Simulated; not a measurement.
System: Pt.

Calculation: structures of one element relaxed from several starts, energies per atom over the lowest found; plane waves with PAW datasets, scalar-relativistic, 0 K, zero pressure, differences under 4 meV/atom not resolved, mostly without spin and no moment found where it was tried; k meshes differ from cell to cell, which blurs steps of a few meV. Level: PBE.

wave cutoff 420 eV.

The lowest cell of each common structure type is shown, the nine lowest types at most, among those that were run; symmetric cells are held by their symmetry and may be saddle points.

What does the calculation give for the energies of relaxed structures above the lowest found? The cases: dhcp; hcp; 9R (Sm type); A15; fcc; bcc; simple hexagonal; omega; beta-tin.

The lowest is fcc; among the types shown, next comes dhcp, from 29.4 meV/atom up. In rising order: fcc (0.0); dhcp (29.4); 9R (Sm type) (39.2); hcp (56.6); bcc (90.2); simple hexagonal (122.8); omega (149.6); A15 (255.9); beta-tin (293.3), in meV/atom.

```csv
structure,energy above the lowest (meV/atom),volume per atom (Å³)
dhcp,29.4,15.69
hcp,56.6,15.75
9R (Sm type),39.2,15.71
A15,255.9,16.22
fcc,0.0,15.64
bcc,90.2,15.82
simple hexagonal,122.8,16.84
omega,149.6,16.03
beta-tin,293.3,17.15
```

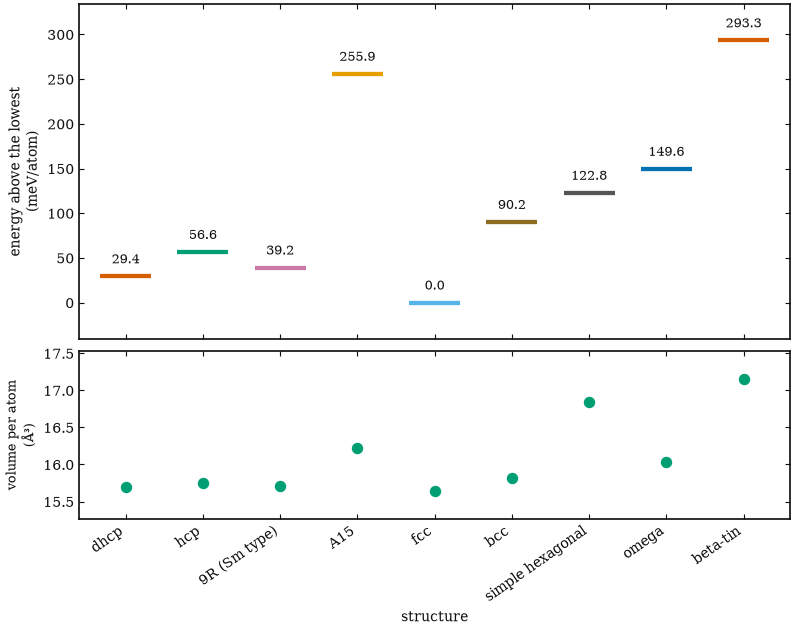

Keep in mind: the lowest cell of this level need not be the phase observed; 8 cells of other types, from 5 meV/atom up, lie in this range and aren't shown; no spin-orbit coupling, which matters for this element.

Time and hardware: 23 timed runs behind this (PBE cell relaxation) took 15 s to 21 min of wall time each (median 81 s), on 1 to 4 threads of AMD EPYC 7R43 (Zen 3) or Arm Neoverse V1 (where recorded). Some hosts were shared, and the program was a development build.
